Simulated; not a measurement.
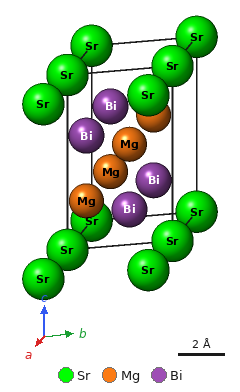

Crystalline SrMg$_{2}$Bi$_{2}$ (built on the database structure type), before the relaxation. The picture is a spheres-only view of the cell of the calculation, repeated 2 × 1 × 1 with one cell outlined, seen slightly off an axis.

All numbers below come from DFT, PBEsol, plane waves, PAW.

Input file:
```yaml
crystal:
  lattice:
    - [4.8545891839, 0.0, 0.0]
    - [-2.427294592, 4.2041975582, 0.0]
    - [0.0, 0.0, 8.0174983457]
  atoms:
    - { symbol: Sr, position: [0.0, 0.0, 0.0] }
    - { symbol: Mg, position: [0.6666666667, 0.3333333333, 0.3745018881] }
    - { symbol: Mg, position: [0.3333333333, 0.6666666667, 0.6254981119] }
    - { symbol: Bi, position: [0.6666666667, 0.3333333333, 0.7475111802] }
    - { symbol: Bi, position: [0.3333333333, 0.6666666667, 0.2524888198] }
kpoints:
  mp_grid: { grid: [6, 6, 4] }
hamiltonian:
  xc: pbesol
scf:
  occupations: { method: fermi_dirac, width: 0.02 }
relax:
  f_tol: 0.005
  cell: {}
```

Run as
```bash
dft run input.yaml --threads 4 --pin off --max-ram 5529MiB --backend cpu --events-out ev --progress --plain --runs-dir out
```

### Where does the relaxation end?

The energy falls by 6.1 meV per atom in 2 accepted moves (3 points after the start). The largest force component goes from 0.014 to 0.0019 eV/Å. The pressure goes from −1.37 to 0.00 GPa. The SCF was repeated once at an unchanged geometry on a basis and grid sized afresh for the cell, which shifted the energy by 0.1 meV per atom at most. The largest moves relative to the cell, 0.019 Å, are those of Bi4 and Bi5. Bi5 goes along −c. By element the largest moves are Bi 0.019 Å, Mg 0.006 Å. Sr stays in place. Cell: a = b 4.855 → 4.794 Å (−1.2 %), c 8.017 → 7.883 Å (−1.7 %). Volume −4.1 %. Among the contacts that change: Sr1–Bi4 3.457 → 3.398 Å, Mg2–Bi5 2.969 → 2.934 Å, Mg2–Bi4 2.991 → 2.965 Å. The space group stays P-3m1 (No. 164). The run took 8.1 s on 4 threads of Arm Neoverse V1, on a shared host, peak memory 0.55 GiB.

Step by step:

```csv
step,"E − E(0), meV/atom","largest force component, eV/Å","pressure, GPa","volume, Å³/atom",note
0,0.00,0.0139,-1.37,32.727,
1,-6.06,0.0124,0.01,31.384,
2,-6.16,0.0019,0.00,31.380,
3,-6.07,0.0019,0.00,31.380,"same geometry, new basis"
```

The end point in the same view:

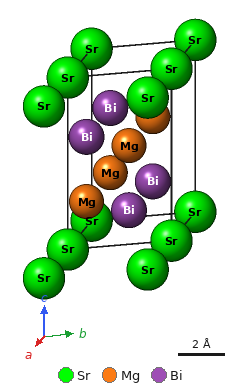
